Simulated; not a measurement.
# AsW12Se23 (cell charge −1, with a compensating background) (cell with a defect): what the fields show

```xyz
36
Lattice="-6.5580 0.0000 -7.0056 3.2790 5.6794 -7.0056 3.2790 -5.6794 -7.0056" Properties=species:S:1:pos:R:3 pbc="T T T"
W    -3.2669   -0.0031  -14.0105
W    -3.2789    0.0062   -6.9968
W    -1.6421   -2.8177  -14.0105
W    -0.0028    0.0026   -6.9969
W    -1.6420    2.8521  -14.0037
W     1.6433   -2.8381  -14.0037
W     1.6309   -2.8382   -6.9980
W     3.2759   -5.6720   -6.9990
W    -0.0169   -0.0033  -14.0105
W     1.6349    2.8465  -14.0025
W     1.6392    2.8445   -6.9990
W     3.2751    0.0036  -14.0047
As   -1.6420   -0.9413  -12.2698
Se   -1.6420   -0.9414   -5.3077
Se   -0.0111   -3.7660  -12.3225
Se    1.6545   -0.9414   -5.3170
Se   -0.0112    1.8834  -12.3226
Se    0.0026    1.8961   -5.3127
Se   -3.2728   -3.7668  -12.3230
Se   -1.6425    4.7436  -12.3184
Se    1.6205   -0.9409  -12.3230
Se    3.2721    1.8952  -12.3184
Se   -3.2735    1.8837  -12.3230
Se    4.9161   -0.9414  -12.3188
Se   -1.6419   -0.9413   -8.6809
Se    1.6371    4.7381   -8.6823
Se   -0.0072   -3.7821   -8.6828
Se   -4.9195   -0.9366   -8.6828
Se    0.0009    1.8947   -8.6828
Se    3.2694   -3.7802   -8.6842
Se   -0.0056    1.9051  -15.6892
Se    1.6399   -0.9480  -15.6898
Se    1.6328   -0.9475   -8.6835
Se    3.2808    1.9041   -8.6842
Se   -3.2740    1.8978   -8.6836
Se   -1.6420   -0.9414  -15.7047
```

The calculation used DFT PBE+D3(BJ), scalar-relativistic, plane waves, PAW.

The density is the valence pseudo-density of a PAW calculation; it isn't the true density close to the nuclei.

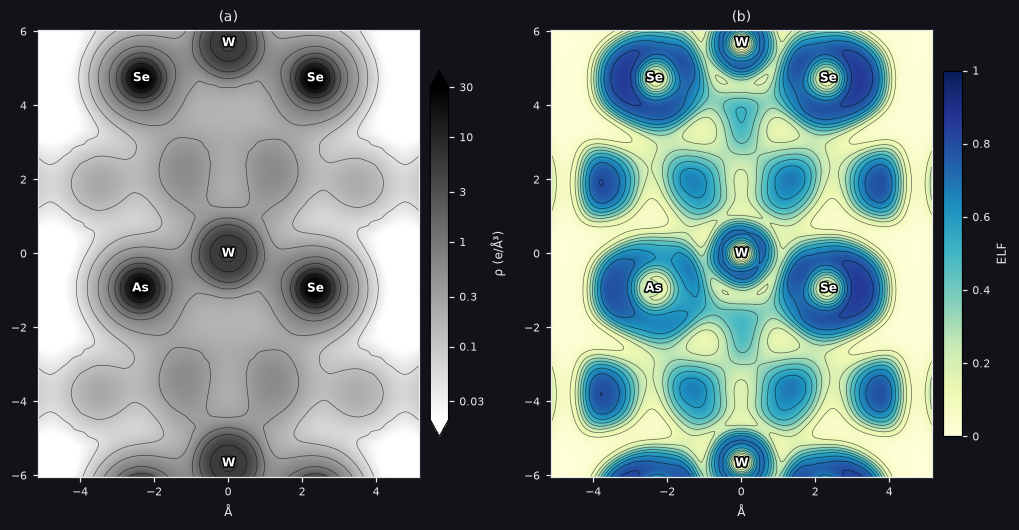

Figure 1. (a) valence charge density (pseudo); (b) ELF on the (011) plane of the calculation cell.

### What do the fields say about this system?

- The section cuts through W, As and Se sites.
- W–Se (2.54 Å): ρ at the midpoint is about 0.54 e/Å³; the ELF is about 0.50 at the midpoint.
- As–W (2.56 Å): the density is about 0.54 e/Å³ at the midpoint; the ELF is about 0.55 at the midpoint.
- Between the atoms the lowest density in this plane is 0.008 e/Å³.
- The features right at W lie inside the PAW spheres, where the map follows smoothed inner orbitals and isn't to be read closely.

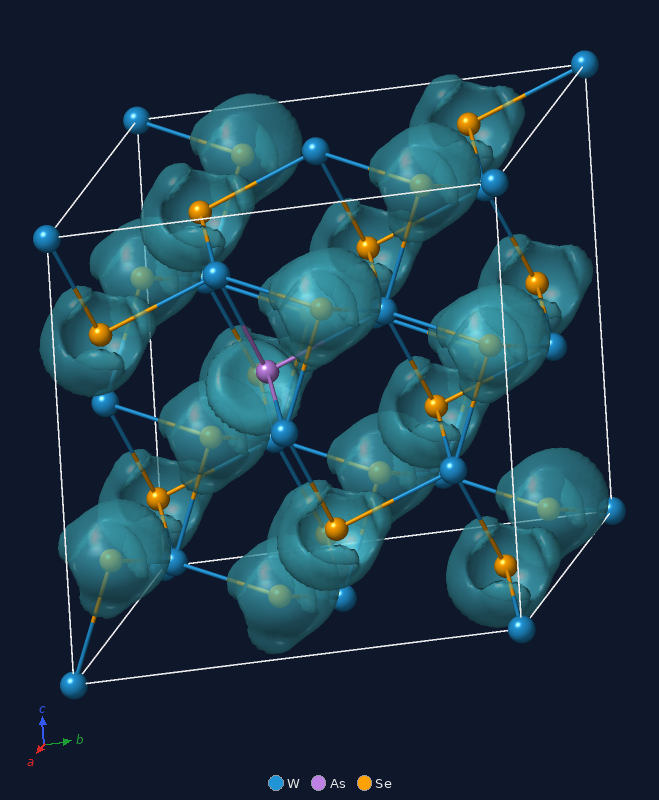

Figure 2. Isosurface of the electron localisation function at 0.75 (cyan), seen slightly off an axis. Core shells and regions of very low density are left out. Sticks mark near contacts.

### Describe the localisation domains.

At this value the surface marks out one lobe on As, pointing away from the bonds (lone pairs) and 23 regions wrapped around Se (the valence shell of each), counted in one cell of 36 atoms. Regions shared between cells count once. Along the contacts the grid gives the following. W–Se (2.53 Å): the ELF is about 0.50 at the midpoint.

### Does the calculation make it a metal, or give it a gap?

It is gapped, with a Kohn–Sham gap of 1.2 eV on the k-point mesh, an upper bound to the gap of this method.

Cost: the PBE+D3(BJ) relaxation behind this (36 atoms in its input) took 96 s of wall time on 4 threads of Intel Xeon 6975P-C (Granite Rapids), with a peak memory of 4.7 GiB. The command was `dft run input.yaml --threads 4 --pin off --max-ram 10240MiB --backend cpu --events-out ev --progress --plain --runs-dir out`. The host was shared with other jobs. The program was a development build.
